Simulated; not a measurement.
System: MgTe, space group F-43m (No. 216).

Structure:
```
CELL_PARAMETERS angstrom
0.00000 2.85440 2.85440
2.85440 0.00000 2.85440
2.85440 2.85440 0.00000
ATOMIC_POSITIONS crystal
Mg 0.00000 0.00000 0.00000
Te 0.75000 0.75000 0.75000
```

Calculation: optical phonons of an insulator on the approach to the zone centre along x, y and z with the field of polar modes, imaginary frequencies are negative; plane waves with PAW datasets. Level: LDA, no spin polarisation.

- wave cutoff: 420 eV
- k mesh: 8×8×8
- occupations: fixed
- pressure: 25 GPa

What does the calculation give for the polar optical modes, transverse and longitudinal, approaching the zone centre along x?

The transverse (TO, twofold) lines lie at 381.5 and the longitudinal (LO) ones at 408.8 cm⁻¹, the same along x, y and z by the cubic symmetry.

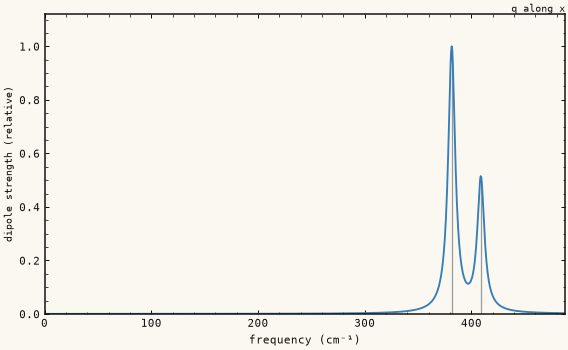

Lines are broadened by Lorentzians of 8 cm⁻¹ full width; the spectrum is scaled to its strongest line.

Cost: the LDA phonon run behind this took 1.8 min on one thread (processor not recorded). Command: `dft run input.yaml --threads 1 --pin off --max-ram 1228MiB --backend cpu --events-out ev --progress --plain --runs-dir out`. The program was a development build.
